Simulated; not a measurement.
**Energy of Rh along a strain of the cell**

System: Rh (P6₃/mmc, 2 atoms in the cell).
Method: DFT r2SCAN, scalar-relativistic, plane waves, PAW, no spin polarisation.

The 5 runs differ only in the geometry, by a strain of the cell at fixed fractional positions. Against run 3, the strain is εxx = η and εyy = η. The structure derives from a Materials Project entry.

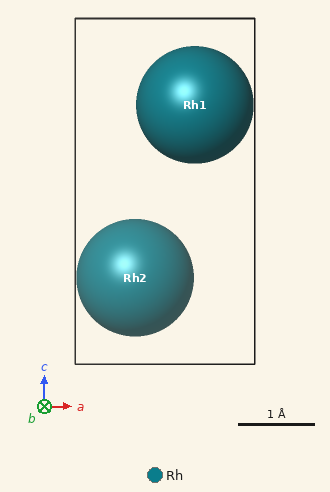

Figure 1. The structure of run 3 (spheres-only view of the cell of the calculation, along the b axis; atoms are numbered from 1 in the order of the input). An atom can appear more than once, as a periodic image.

**Input of run 3**
```yaml
crystal:
  lattice:
    - [2.7309790422, 0.0, 0.0]
    - [-1.3654895211, 2.3650972278, 0.0]
    - [0.0, 0.0, 4.56134367]
  atoms:
    - { symbol: Rh, position: [0.6666666667, 0.3333333333, 0.75] }
    - { symbol: Rh, position: [0.3333333333, 0.6666666667, 0.25] }
basis:
  ecutwfc: 500
kpoints:
  mp_grid: { grid: [18, 18, 12] }
hamiltonian:
  xc: r2scan
scf:
  occupations: { method: gaussian, width: 0.15 }
output:
  forces: true
  stress: true
  eigenvalues: true
```

Command:
```bash
dft run input.yaml --threads 1 --pin off --max-ram 2560MiB --backend cpu --events-out ev --progress --plain --runs-dir out
```

Run 4 differs from it as follows:
```diff
-    - [2.7309790422, 0.0, 0.0]
-    - [-1.3654895211, 2.3650972278, 0.0]
+    - [2.7719437279, 0.0, 0.0]
+    - [-1.3859718639, 2.4005736862, 0.0]
```

**Results, with one run withheld**

| run | strain parameter η (%) | free energy per atom, from the lowest run given (meV) | pressure (GPa) |
| --- | --- | --- | --- |
| 1 | −3.0000 | 0.00 | −0.80 |
| 2 | −1.5000 | 1.17 | −8.96 |
| 3 | 0.0000 | 26.99 | −15.63 |
| 4 | 1.5000 | ? | ? |
| 5 | 3.0000 | 136.33 | −25.38 |

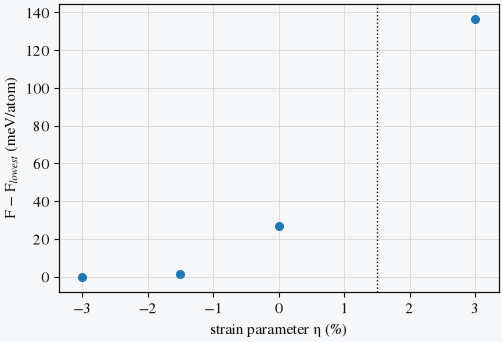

Figure 2. Free energy per atom of the runs given; the dotted line marks run 4.

Estimate the energy of run 4 from the others.

A quadratic polynomial in the coordinate, fitted to the 4 runs given, misses them by at most 1.18 meV per atom. With x = η + 0.3750, it reads F = 18.201 + 19.327 x + 4.6571 x² (meV per atom). At run 4 it gives 70.81 meV per atom, and the run itself gives 73.22. The fit has its minimum at η = −2.4500 %.

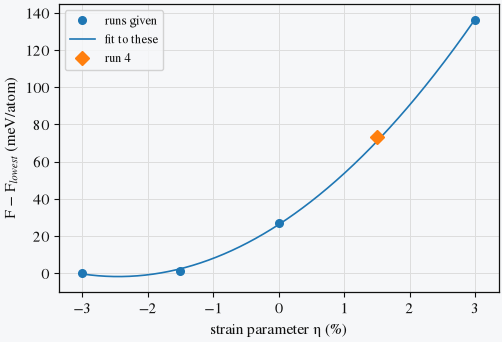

Figure 3. The fit and the withheld run.

**Output, shortened to warnings, some set-up lines, iterations and results (run 4)**
```
Basis set: ecut = 500 eV, 761 PW (Γ), exchange–correlation on 96×96×144 points (64 copies of the dense FFT grid, shifted against one another)
Symmetry: 24 space group operations
k-points: 259 of 3888
Initial density: superposition of atomic densities (neutral atoms: chi_scale 0, normalization atom), corrected by the library's trained network
[...]
SCF iter   1: F=—  HF=-12830.240860 eV  |F-HF|=—  |Δ(HF+E_count)|=         —  Δρ=1.03e-2  dr2=8.49e-3  dr2_τ=9.01e-3  ethr=1.77e-3  ⟨swp⟩=4.8  Hψ=21102  notcnv=0
SCF iter   2: F=—  HF=-12830.258490 eV  |F-HF|=—  |Δ(HF+E_count)|=   1.76e-2  Δρ=6.11e-3  dr2=3.71e-3  dr2_τ=4.86e-4  ethr=2.50e-5  ⟨swp⟩=2.0  Hψ=9859  notcnv=0
SCF iter   3: F=—  HF=-12830.260456 eV  |F-HF|=—  |Δ(HF+E_count)|=   1.97e-3  Δρ=5.09e-4  dr2=4.33e-5  dr2_τ=2.96e-5  ethr=1.09e-5  ⟨swp⟩=2.2  Hψ=8137  notcnv=0
SCF iter   4: F=—  HF=-12830.260512 eV  |F-HF|=—  |Δ(HF+E_count)|=   5.61e-5  Δρ=1.94e-4  dr2=7.88e-6  dr2_τ=5.54e-7  ethr=1.27e-7  ⟨swp⟩=2.0  Hψ=9580  notcnv=0
SCF iter   5: F=—  HF=-12830.260519 eV  |F-HF|=—  |Δ(HF+E_count)|=   7.17e-6  Δρ=5.47e-5  dr2=8.11e-7  dr2_τ=7.41e-8  ethr=2.32e-8  ⟨swp⟩=2.0  Hψ=7638  notcnv=0
SCF iter   6: F=—  HF=-12830.260520 eV  |F-HF|=—  |Δ(HF+E_count)|=   1.07e-6  Δρ=2.36e-5  dr2=1.37e-7  dr2_τ=5.66e-9  ethr=2.94e-10  ⟨swp⟩=5.6  Hψ=24148  notcnv=0
SCF iter   7: F=-12830.260520 eV  HF=-12830.260520 eV  |F-HF|=2.47e-8  |Δ(HF+E_count)|=   3.39e-7  Δρ=7.02e-6  dr2=9.63e-9  dr2_τ=1.19e-9  ethr=2.94e-10  ⟨swp⟩=5.1  Hψ=21712  …
SCF 1 converged in 7 iterations: F = -12830.260520 eV  dr2 = 9.63e-9
SCF converged after 7 iterations
Free energy (F): -12830.260520 eV
Harris-Foulkes:  -12830.260520 eV  (|F-HF|=2.47e-8)
Internal energy: -12830.218245 eV  (E = F + TS)
E sigma→0 (E₀):  -12830.239383 eV
Entropy (-TS):   -0.042275 eV (-21.138 meV/atom)
Fermi energy:    19.580030 eV
--- Per-component energies (eV) ---
  E_band       = -283.722750
  E_kinetic    = 1140.408881
  E_local      = -3370.782932  (includes V_loc(G=0)·N_el)
  E_nonlocal   = 711.455451
  E_hartree    = 1183.359238
  E_xc         = -430.924045
  E_vxc        = -624.280347  (∫ρ·V_xc dr)
  E_paw        = -7208.443569  (= ΣΔE_a)
  E_vpaw       = -549.562389  (= ΣTr[D̂ρ^β])
  E_aug_tail   = 0.001234  (compensation charges beyond the density's cutoff)
  E_vtau       = 42.322660  (kinetic-family band-sum trace: ∫τ·v_τ [+ j·A + Jᵃ·Aᵃ] dr)
  E_ewald      = -4854.552585
  E_core_change = -0.739919  (= ΣΔE_core)
  E_smearing   = -0.042275  (= −TS)
  E_closure    = -0.000000  (closes the sum)
  Σ components = -12830.260520   (vs F -12830.260520, Δ=0.00e0)
--- Forces (eV/Å), atoms counted from 1 ---
  atom   1  Rh    -0.00000000     0.00000000     0.00000000
  atom   2  Rh     0.00000000    -0.00000000     0.00000000
  max |Σ_I F_I| component: 4.63e-18 eV/Å
--- Stress (GPa, compression-positive) ---
      -19.719046       0.000000       0.000000
       -0.000000     -19.719046       0.000000
        0.000000       0.000000     -23.693267
  P = ⅓ Tr σ = -21.0438 GPa (-210.438 kbar)
```

Time and hardware: 5 timed runs behind this (r2SCAN single point; inputs of 2 atoms) took 10 to 16 s of wall time each (median 11 s), on one thread of Intel Xeon Platinum 8488C (Sapphire Rapids). The hosts were shared, and the program was a development build.
